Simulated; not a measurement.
# A series of single points on Al

System: Al (P6₃/mmc, 2 atoms in the cell).
Method: DFT r2SCAN, scalar-relativistic, plane waves, PAW, no spin polarisation.

The 5 runs differ only in the geometry, by a strain of the cell at fixed fractional positions. Against run 3, the strain is εzz = η. The structure derives from a Materials Project entry.

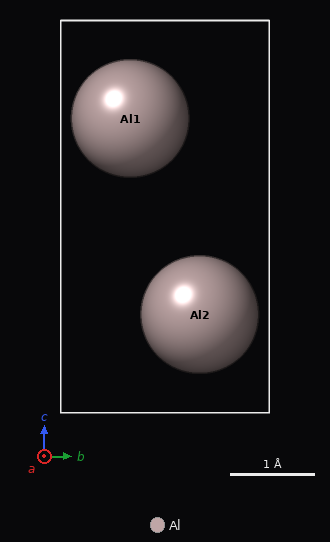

Figure 1. The structure of run 3 (spheres-only view of the cell of the calculation, along the a axis; atoms are numbered from 1 in the order of the input).

## Input of run 3
```yaml
crystal:
  lattice:
    - [2.8782885511, 0.0, 0.0]
    - [-1.4391442755, 2.4926710047, 0.0]
    - [0.0, 0.0, 4.6890806209]
  atoms:
    - { symbol: Al, position: [0.6666666667, 0.3333333333, 0.75] }
    - { symbol: Al, position: [0.3333333333, 0.6666666667, 0.25] }
basis:
  ecutwfc: 500
kpoints:
  mp_grid: { grid: [24, 24, 14] }
hamiltonian:
  xc: r2scan
scf:
  occupations: { method: gaussian, width: 0.15 }
output:
  forces: true
  stress: true
  eigenvalues: true
```

Command:
```bash
dft run input.yaml --threads 2 --pin off --max-ram 5120MiB --backend cpu --events-out ev --progress --plain --runs-dir out
```

Run 4 differs from it as follows:
```diff
-    - [0.0, 0.0, 4.6890806209]
+    - [0.0, 0.0, 4.8063076364]
```

## Results, with one run withheld

| run | strain parameter η (%) | free energy per atom, from the lowest run given (meV) | pressure (GPa) |
| --- | --- | --- | --- |
| 1 | −5.0000 | 4.96 | 0.47 |
| 2 | −2.5000 | 0.00 | −1.93 |
| 3 | 0.0000 | 4.59 | −3.89 |
| 4 | 2.5000 | ? | ? |
| 5 | 5.0000 | 34.28 | −6.82 |

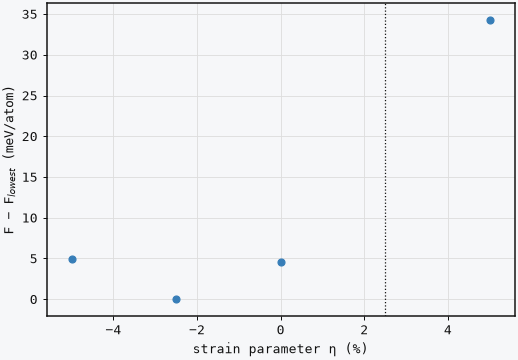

Figure 2. Free energy per atom of the runs given; the dotted line marks run 4.

Fit the runs given and predict run 4.

A quadratic polynomial in the coordinate, fitted to the 4 runs given, misses them by at most 0.59 meV per atom. With x = η + 0.6250, it reads F = 2.5356 + 2.1916 x + 0.616 x² (meV per atom). At run 4 it gives 15.40 meV per atom, and the run itself gives 16.16. The fit has its minimum at η = −2.4039 %.

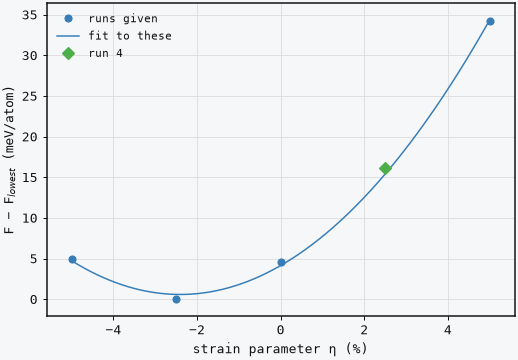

Figure 3. The fit and the withheld run.

## Output, shortened to warnings, some set-up lines, iterations and results (run 4)
```
Basis set: ecut = 500 eV, 881 PW (Γ), exchange–correlation on 96×96×144 points (64 copies of the dense FFT grid, shifted against one another)
Symmetry: 24 space group operations
k-points: 488 of 8064
Initial density: superposition of atomic densities (neutral atoms: chi_scale 0, normalization atom), corrected by the library's trained network
[...]
SCF iter   1: F=—  HF=-1080.690404 eV  |F-HF|=—  |Δ(HF+E_count)|=         —  Δρ=3.86e-3  dr2=5.91e-3  dr2_τ=6.82e-3  ethr=1.77e-3  ⟨swp⟩=5.2  Hψ=27442  notcnv=0
SCF iter   2: F=—  HF=-1080.704548 eV  |F-HF|=—  |Δ(HF+E_count)|=   1.41e-2  Δρ=3.16e-3  dr2=3.98e-3  dr2_τ=8.70e-6  ethr=9.85e-5  ⟨swp⟩=2.3  Hψ=8786  notcnv=0
SCF iter   3: F=—  HF=-1080.703801 eV  |F-HF|=—  |Δ(HF+E_count)|=   7.47e-4  Δρ=3.39e-4  dr2=3.14e-5  dr2_τ=1.60e-6  ethr=6.63e-5  ⟨swp⟩=1.0  Hψ=3325  notcnv=0
SCF iter   4: F=—  HF=-1080.703827 eV  |F-HF|=—  |Δ(HF+E_count)|=   2.62e-5  Δρ=1.15e-4  dr2=2.62e-6  dr2_τ=1.24e-7  ethr=5.24e-7  ⟨swp⟩=2.0  Hψ=4807  notcnv=0
SCF iter   5: F=-1080.703831 eV  HF=-1080.703831 eV  |F-HF|=1.26e-8  |Δ(HF+E_count)|=   4.00e-6  Δρ=1.29e-5  dr2=6.74e-8  dr2_τ=4.12e-10  ethr=4.37e-8  ⟨swp⟩=2.3  Hψ=4781  …
SCF iter   6: F=-1080.703831 eV  HF=-1080.703831 eV  |F-HF|=8.78e-11  |Δ(HF+E_count)|=   1.01e-8  Δρ=1.55e-6  dr2=8.47e-10  dr2_τ=4.06e-12  ethr=1.12e-9  ⟨swp⟩=3.2  Hψ=12371  …
SCF 1 converged in 6 iterations: F = -1080.703831 eV  dr2 = 8.47e-10
SCF converged after 6 iterations
Free energy (F): -1080.703831 eV
Harris-Foulkes:  -1080.703831 eV  (|F-HF|=8.78e-11)
Internal energy: -1080.695652 eV  (E = F + TS)
E sigma→0 (E₀):  -1080.699742 eV
Entropy (-TS):   -0.008179 eV (-4.090 meV/atom)
Fermi energy:    7.521630 eV
--- Per-component energies (eV) ---
  E_band       = 17.648248
  E_kinetic    = 44.532892
  E_local      = 19.201457  (includes V_loc(G=0)·N_el)
  E_nonlocal   = 19.028513
  E_hartree    = 0.196647
  E_xc         = -72.704831
  E_vxc        = -61.387412  (∫ρ·V_xc dr)
  E_paw        = -945.954145  (= ΣΔE_a)
  E_vpaw       = -6.575415  (= ΣTr[D̂ρ^β])
  E_aug_tail   = -0.000001  (compensation charges beyond the density's cutoff)
  E_vtau       = 2.454912  (kinetic-family band-sum trace: ∫τ·v_τ [+ j·A + Jᵃ·Aᵃ] dr)
  E_ewald      = -144.875968
  E_core_change = -0.120216  (= ΣΔE_core)
  E_smearing   = -0.008179  (= −TS)
  E_closure    = -0.000000  (closes the sum)
  Σ components = -1080.703831   (vs F -1080.703831, Δ=0.00e0)
--- Forces (eV/Å), atoms counted from 1 ---
  atom   1  Al    -0.00000000     0.00000000     0.00000000
  atom   2  Al     0.00000000    -0.00000000     0.00000000
  max |Σ_I F_I| component: 2.31e-18 eV/Å
--- Stress (GPa, compression-positive) ---
       -5.400785       0.000000       0.000000
        0.000000      -5.400785       0.000000
        0.000000       0.000000      -5.743021
  P = ⅓ Tr σ = -5.5149 GPa (-55.149 kbar)
```

Timing: 5 timed runs behind this (r2SCAN single point; inputs of 2 atoms) took 13 to 15 s of wall time each (median 14 s), on 2 threads of Intel Xeon at 2.5 GHz (Skylake/Cascade Lake). The hosts were shared with other jobs. The program was a development build.
